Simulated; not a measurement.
# Geometry relaxation, with input and output: WSe₂ (part 2 of 2)

The same run, continued: WSe₂ (P-6m2, 3 atoms in the cell); DFT PBE+D3(BJ), scalar-relativistic, plane waves, PAW, no spin polarisation; cutoff 420 eV, 12×12×4 k-mesh, Gaussian smearing of 0.02 eV. The structure derives from a Materials Project entry.

Geometry of the input (Å; fractional positions):
```
3.2781  0.0000  0.0000
-1.6390  2.8389  0.0000
0.0000  0.0000  7.0573
W  0.0000  0.0000  0.0000
Se 0.3333  0.6667  0.2389
Se 0.3333  0.6667  0.7611
```

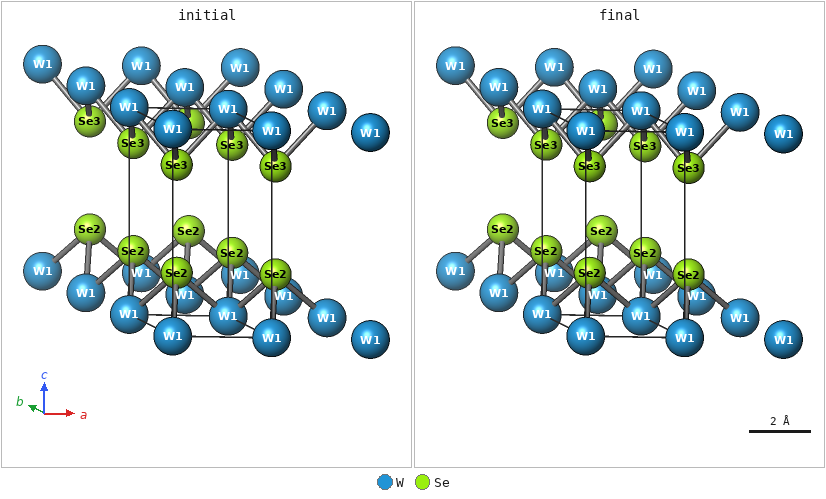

Figure 1. Before (left) and after (right) the relaxation, at one scale (ball-and-stick view of the cell of the calculation, repeated 2 × 3 × 1, seen slightly off an axis). After 3 geometry steps the energy has fallen by 0.2 meV per atom. The largest force component goes from 0.0084 to 0.00026 eV/Å. Pressure: −0.08 GPa at the start and 0.00 GPa at the end. The largest moves relative to the cell, 0.011 Å, are those of Se2 and Se3. W stays in place. Cell: a = b 3.278 → 3.279 Å (0.0 %), c 7.057 → 7.006 Å (−0.7 %). Volume −0.7 %. The space group stays P-6m2 (No. 187). A last SCF at the same geometry on a re-selected plane-wave basis shifts the energy by +0.0 meV per atom. (Atoms are counted from 1 in the order of the input.)

```
basis re-selected at this cell: Δ(F+E_penalty+E_count) = +6.692e-5 eV, ΔP = -0.000 GPa vs the last step (what re-selecting the basis moved, of the pressure what is left beyond the Pulay correction that the steps carried, after the strain that the cell walked since its last selection, with what the two solves' SCF thresholds leave and, on support functions, any second-order correction that the steps lacked; it is no measure of the basis error at this ecutwfc). This SCF's stress stands 4.15e-3 GPa from its target on what of the cell is left free (relax.cell.stress_tol is 5.00e-2 GPa) and its largest allowed force component is 2.64e-4 eV/Å (relax.f_tol is 5.00e-3 eV/Å): within both
SCF converged after 6 iterations
Free energy (F): -21325.891626 eV
Harris-Foulkes:  -21325.891626 eV  (|F-HF|=7.28e-12)
Internal energy: -21325.891626 eV  (E = F + TS)
E sigma→0 (E₀):  -21325.891626 eV
Fermi energy:    12.160108 eV
--- Per-component energies (eV) ---
  E_band       = -895.315955
  E_kinetic    = 689.675553
  E_local      = -6463.273898  (includes V_loc(G=0)·N_el)
  E_nonlocal   = -1189.950634
  E_hartree    = 3096.422747
  E_xc         = -476.552600
  E_vxc        = -436.784933  (∫ρ·V_xc dr)
  E_paw        = -12385.483406  (= ΣΔE_a)
  E_vpaw       = 312.173758  (= ΣTr[D̂ρ^β])
  E_aug_tail   = -0.001247  (compensation charges beyond the density's cutoff)
  E_ewald      = -4595.431912
  E_disp       = -1.296229  (pairwise vdW)
  E_smearing   = -0.000000  (= −TS)
  E_closure    = -0.000000  (closes the sum)
  Σ components = -21325.891626   (vs F -21325.891626, Δ=0.00e0)
--- Forces (eV/Å), atoms counted from 1 ---
  atom   1  W      0.00000000     0.00000000     0.00000000
  atom   2  Se    -0.00000000    -0.00000000    -0.00026443
  atom   3  Se    -0.00000000    -0.00000000     0.00026443
  max |Σ_I F_I| component: 4.63e-18 eV/Å
--- Stress (GPa, compression-positive) ---
       -0.000283       0.000000      -0.000000
        0.000000      -0.000283       0.000000
       -0.000000       0.000000      -0.004151
  P = ⅓ Tr σ = -0.0016 GPa (-0.016 kbar)
--- Band table (eV; the first three rows and the last of 57) ---
  k-point 0: bands = ["-62.4764", "-36.0591", "-36.0591", "-36.0585", "-36.0585", "-36.0294", "-36.0294", "-36.0282", "-36.0282", "-36.0175", "-36.0151", "-26.7723", "-26.6238", "-26.6238", "-3.4249", "-2.0464", "4.8696", "9.1735", "9.1735", "10.0931", "10.3248", "10.3248", "10.6268", "14.5215", "14.5215", "14.5612", "14.5612", "16.1484"]
  k-point 1: bands = ["-62.4764", "-36.0591", "-36.0591", "-36.0585", "-36.0585", "-36.0294", "-36.0294", "-36.0283", "-36.0283", "-36.0173", "-36.0153", "-26.7723", "-26.6238", "-26.6238", "-3.3757", "-2.1346", "5.1463", "9.0891", "9.1797", "9.1797", "10.3127", "10.3127", "11.2689", "14.4574", "14.4574", "14.6404", "14.6404", "16.5183"]
  k-point 2: bands = ["-62.4764", "-36.0591", "-36.0591", "-36.0585", "-36.0585", "-36.0294", "-36.0294", "-36.0283", "-36.0283", "-36.0170", "-36.0155", "-26.7723", "-26.6238", "-26.6238", "-3.3197", "-2.2284", "5.4909", "8.3972", "9.1860", "9.1860", "10.3005", "10.3005", "11.5327", "14.4271", "14.4271", "14.6859", "14.6859", "16.8926"]
  k-point 56: bands = ["-62.4643", "-36.0572", "-36.0560", "-36.0559", "-36.0557", "-36.0313", "-36.0306", "-36.0296", "-36.0293", "-36.0147", "-36.0129", "-26.8044", "-26.7780", "-26.7158", "-1.0066", "-0.9779", "6.0007", "6.2149", "7.1187", "8.0010", "8.0014", "8.6037", "11.5276", "13.1696", "13.8820", "15.3626", "16.2019", "18.0719"]
--- Relaxed structure (4 steps of the walk, 4 accepted, 1 SCFs on fresh bases) ---
  F+E_penalty+E_count = -21325.89162588 eV   max|allowed force component| = 2.644e-4 eV/Å   (the final SCF, on the basis selected at the relaxed cell)
  cell:  # Å, volume = 65.2324 Å³
    - [3.279011891786907, 0.0, 0.0]
    - [-1.6395059458934536, 2.839707597598732, 0.0]
    - [0.0, 0.0, 7.005624344145757]
  atoms:
    - { symbol: W, position: [0.0, -2.8783559898885975e-17, -8.193507796421993e-20] }
    - { symbol: Se, position: [0.3333333333333333, 0.6666666666666666, 0.24055711166750643] }
    - { symbol: Se, position: [0.3333333333333333, 0.6666666666666666, 0.7594428883324936] }
```

## Trajectory as extended XYZ (Å, eV, eV/Å), 5 frames, from step=1 to step=5
```
3
Lattice="3.2781 0.0000 0.0000 -1.6390 2.8389 0.0000 0.0000 0.0000 7.0573" Properties=species:S:1:pos:R:3:forces:R:3 step=1 energy=-21325.89104 pressure_GPa=-0.08
W     0.0000    0.0000    0.0000    0.0000   0.0000   0.0000
Se    0.0000    1.8926    1.6862    0.0000   0.0000   0.0084
Se    0.0000    1.8926    5.3711    0.0000   0.0000  -0.0084
3
Lattice="3.2784 0.0000 0.0000 -1.6392 2.8392 0.0000 0.0000 0.0000 6.9935" Properties=species:S:1:pos:R:3:forces:R:3 step=2 energy=-21325.89163 pressure_GPa=-0.06
W     0.0000    0.0000    0.0000    0.0000   0.0000   0.0000
Se    0.0000    1.8928    1.6868    0.0000   0.0000  -0.0288
Se    0.0000    1.8928    5.3068    0.0000   0.0000   0.0288
3
Lattice="3.2815 0.0000 0.0000 -1.6408 2.8419 0.0000 0.0000 0.0000 7.0023" Properties=species:S:1:pos:R:3:forces:R:3 step=3 energy=-21325.89161 pressure_GPa=-0.01
W     0.0000    0.0000    0.0000    0.0000   0.0000   0.0000
Se    0.0000    1.8946    1.6831    0.0000   0.0000   0.0209
Se    0.0000    1.8946    5.3192    0.0000   0.0000  -0.0209
3
Lattice="3.2790 0.0000 0.0000 -1.6395 2.8397 0.0000 0.0000 0.0000 7.0056" Properties=species:S:1:pos:R:3:forces:R:3 step=4 energy=-21325.89169 pressure_GPa=-0.00
W     0.0000    0.0000    0.0000    0.0000   0.0000   0.0000
Se    0.0000    1.8931    1.6853    0.0000   0.0000  -0.0003
Se    0.0000    1.8931    5.3204    0.0000   0.0000   0.0003
3
Lattice="3.2790 0.0000 0.0000 -1.6395 2.8397 0.0000 0.0000 0.0000 7.0056" Properties=species:S:1:pos:R:3:forces:R:3 step=5 energy=-21325.89163 pressure_GPa=-0.00
W     0.0000    0.0000    0.0000    0.0000   0.0000   0.0000
Se    0.0000    1.8931    1.6853    0.0000   0.0000  -0.0003
Se    0.0000    1.8931    5.3204    0.0000   0.0000   0.0003
```

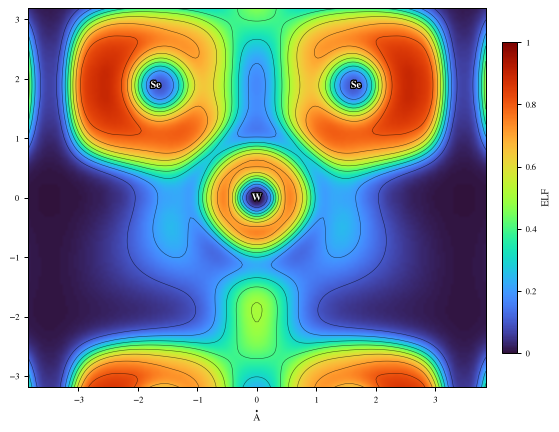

Figure 2. Electron localisation function on the (110) plane of the conventional cell. W–Se (2.53 Å): the ELF is about 0.55 at the midpoint. The strong features right at W lie inside the PAW spheres (semicore, d or f shells) and say nothing about bonding. In a PAW calculation such maps are meaningful between the atoms, not at the nuclei.

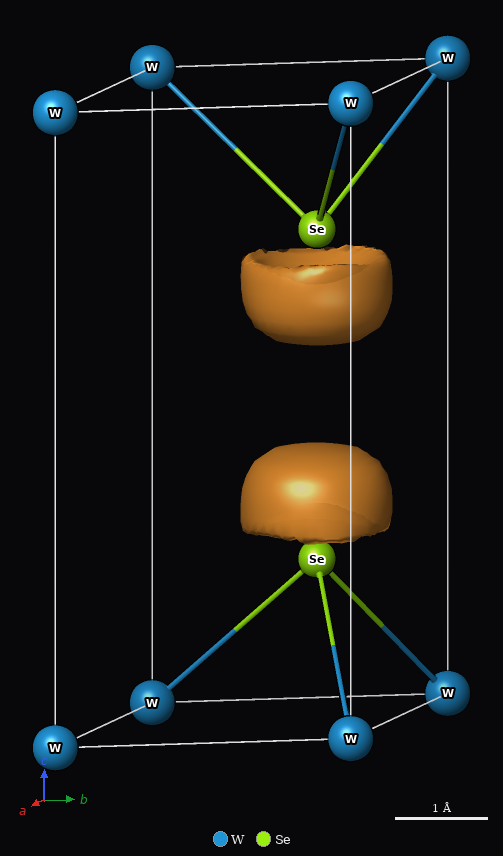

Figure 3. Isosurface of the ELF at 0.8 (orange), seen slightly off an axis. Core shells and regions of very low density are left out. Sticks mark near contacts. The outline is the cell set on symmetry axes. Values along some short contacts: W–Se (2.53 Å): the ELF is about 0.55 at the midpoint.

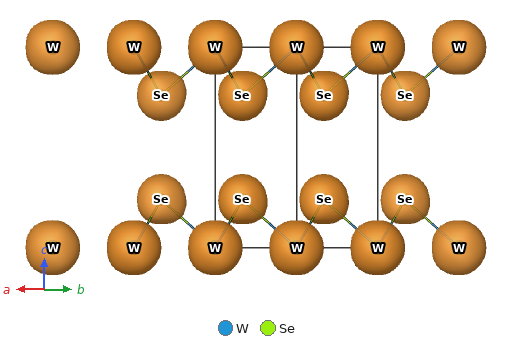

Figure 4. Isosurface of the valence pseudo-density at 0.8 e/Å³ (orange), seen along [110]. Sticks mark near contacts. The outline is the cell set on symmetry axes. At this value the density breaks into separate islands; it holds about 70 % of the electrons treated as valence (semicore included). It is pinched off along the W–Se (2.53 Å) contacts. On the grid the lowest density along these lines, outside the cores, is 0.55 e/Å³ (W–Se, 2.53 Å).

## Results in brief

```tsv
quantity	value
outcome	converged
space group (tolerance 0.01 Å)	P-6m2 (187)
electrons treated	46
free energy	−21325.8916 eV
Fermi energy	12.160 eV
gap on the k-point mesh	1.26 eV
pressure	0.00 GPa
final volume	65.23 Å³
largest force (length of the vector) at the end	under 0.001 eV/Å
final cell	a = 3.279 Å, b = 3.279 Å, c = 7.006 Å, α = 90.00°, β = 90.00°, γ = 120.00°
wall time	27 s (CPU time 99 s)
peak memory	0.46 GiB
```

Spin–orbit coupling is left out, which matters for W.
